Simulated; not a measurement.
Consider AcCl$_{3}$.

Input file:

```
crystal:
  lattice:
    - [7.63, 0.0, 0.0]
    - [-3.815, 6.6077738309, 0.0]
    - [0.0, 0.0, 4.56]
  atoms:
    - { symbol: Ac, position: [0.6666666667, 0.3333333333, 0.75] }
    - { symbol: Ac, position: [0.3333333333, 0.6666666667, 0.25] }
    - { symbol: Cl, position: [0.2919999999, 0.917, 0.75] }
    - { symbol: Cl, position: [0.917, 0.6250000001, 0.25] }
    - { symbol: Cl, position: [0.6250000001, 0.7080000001, 0.75] }
    - { symbol: Cl, position: [0.7080000001, 0.083, 0.25] }
    - { symbol: Cl, position: [0.083, 0.3749999999, 0.75] }
    - { symbol: Cl, position: [0.3749999999, 0.2919999999, 0.25] }
hamiltonian:
  xc: blyp
  pseudopotentials: { kind: nc_fr }
magnetization:
  noncollinear: true
  spin_orbit: true
kpoints:
  mp_grid: { grid: [4, 4, 6] }
scf:
  occupations: { method: fermi_dirac, width: 0.05 }
output:
  forces: true
  stress: true
  eigenvalues: true
  write_density: true
  write_potential: true
  elf: true
  volumetric_format: npy
```

Launched as:

```sh
dft run input.yaml --threads 4 --pin off --max-ram 10240MiB --backend cpu --events-out ev --progress --plain --runs-dir out
```

Below, planes, directions and counts refer to the conventional cell (a = 7.63 Å, b = 7.63 Å, c = 4.56 Å, α = 90.00°, β = 90.00°, γ = 120.00°).

Space group P6₃/m; computed pressure about 2 GPa in this cell.

The calculation used Kohn-Sham DFT of a periodic cell, BLYP, spin-orbit coupling, NC with PseudoDojo standard.

What can the converged valence pseudo-density and electron localisation function tell about the bonding?

Ac–Cl (3.03 Å): ρ is about 0.19 e/Å³ halfway; the ELF peaks at about 0.90 in the valence shell of Cl, 0.8 Å from its nucleus, and drops to about 0.15 between the two atoms; no localised pair shows between them.

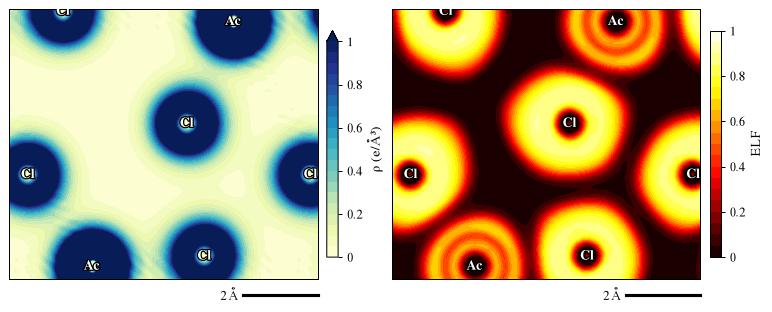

Computed valence pseudo-density and electron localisation function on the (001) plane of the conventional cell, in this order. 

The run behind this (8 atoms in its input) took 2.7 min (wall time) on 4 threads of Arm Neoverse V1, with a peak memory of 3.8 GiB. The host was shared, and the program was a development build.
